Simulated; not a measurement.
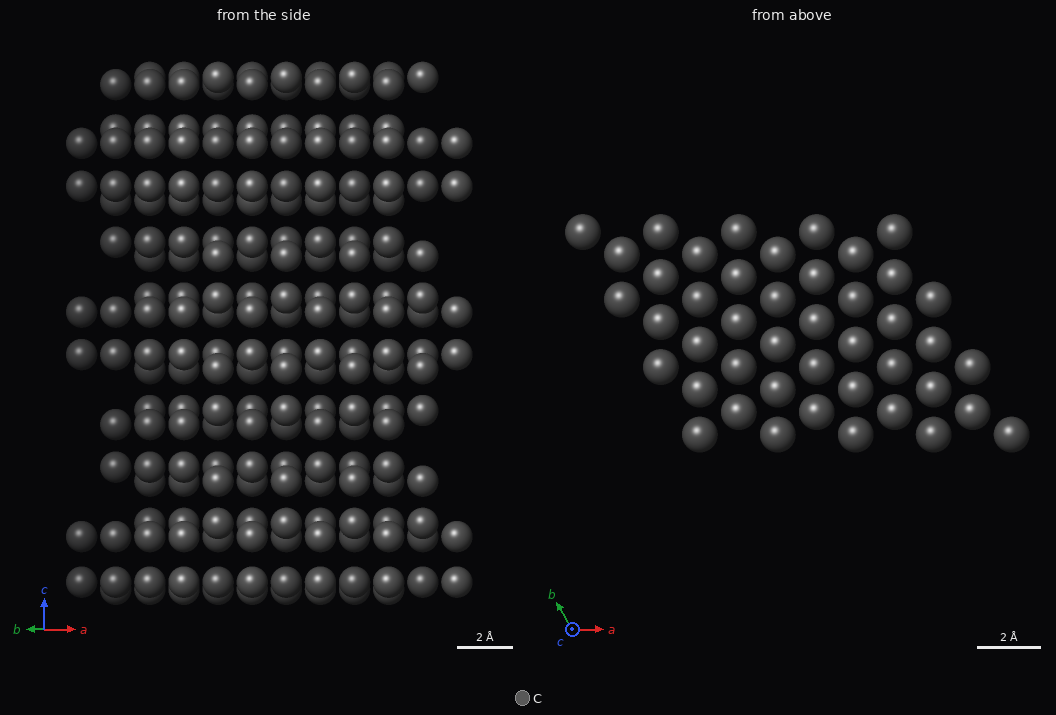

A spheres-only picture of a periodic slab, seen from the side and from above. The surface normal points up in side views; the vacuum is left out. 4×3 cells are drawn in the plane, with atoms at the edges repeated.

The cell holds 20 C. The slab was cut from bulk C (R-3m).

What height do the atoms span?

About 19 Å from the lowest to the highest atom.

Which crystal face is exposed?

(0 0 1).

Electronic-structure method: unnamed code, DFT PBEsol, scalar-relativistic, plane waves, PAW. Parameters: plane waves up to 420 eV, Brillouin-zone sampling on a 12×12×1 mesh, Gaussian smearing of 0.05 eV, no spin polarisation.

What is the work function on either side?

4.76 eV at the top and 4.74 eV at the bottom.

The initial geometry was an entry, possibly a prediction, of the Crystallography Open Database, from which, or from its relaxed cell, a slab was cut. The atoms were relaxed in a fixed cell with the program, DFT PBEsol, scalar-relativistic, plane waves, PAW.

Run time: the PBEsol relaxation behind this (20 atoms in its input) took 45 s of wall time on 2 threads of Intel Xeon 6975P-C (Granite Rapids), with a peak memory of 0.58 GiB. The host was shared, and the program was a development build.
